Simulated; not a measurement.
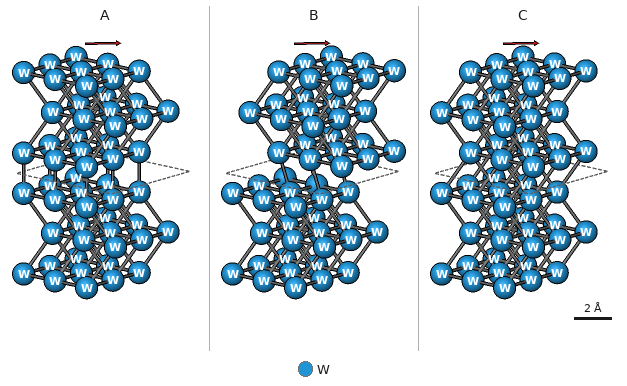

Energy scan for crystalline W (Im-3m), in which the crystal above a cut along the (0 1 1) plane of the conventional cell (between a plane of W below and one of W above, 2.26 Å apart) is slid rigidly by fractions of an in-plane lattice vector 3.19 Å long (a generalised stacking fault). One cut stands in each cell, which starts 9.0 Å high; nothing is relaxed, and the dashed outline marks the cut, the arrow on top the direction of slip. Style: ball-and-stick. Shown: the layers on both sides of the cut, from the side, nearly along the cut plane.

All numbers below come from an electronic-structure code, DFT PBE, scalar-relativistic, plane waves, PAW. Set-up: plane-wave cutoff 420 eV; k-point mesh 18 × 18 × 5; occupations gaussian; smearing width 0.15 eV; no spin polarisation. Energies (free energies at the smearing named) are counted from the cell as listed in its source, which wasn't relaxed.

### Order these geometries by energy, lowest first.

Lowest first: C (the slip 0.00, 0 mJ/m²), B (the slip 0.30, 2938 mJ/m²), A (the slip 0.50, 5072 mJ/m²). Over the whole scan: the curve starts and ends at zero, since a full lattice vector restores the crystal. Its highest computed point is 5072 mJ/m² at slip 0.50, which the unstable stacking-fault energy of this rigid path equals or slightly exceeds. No local minimum shows among the points, so there is no metastable fault on this line. The path is symmetric about half-way. Relaxation across the fault would lower the values.

Timing: 6 of the runs behind this (PBE single point; inputs of 4 atoms) took 17 to 26 s of wall time each (median 22 s), on 2 threads of Arm Neoverse V1. Launch command: `dft run input.yaml --threads 2 --pin off --max-ram 5120MiB --backend cpu --events-out ev --progress --plain --runs-dir out`. The hosts were shared, so the times are rough. The program was a development build.
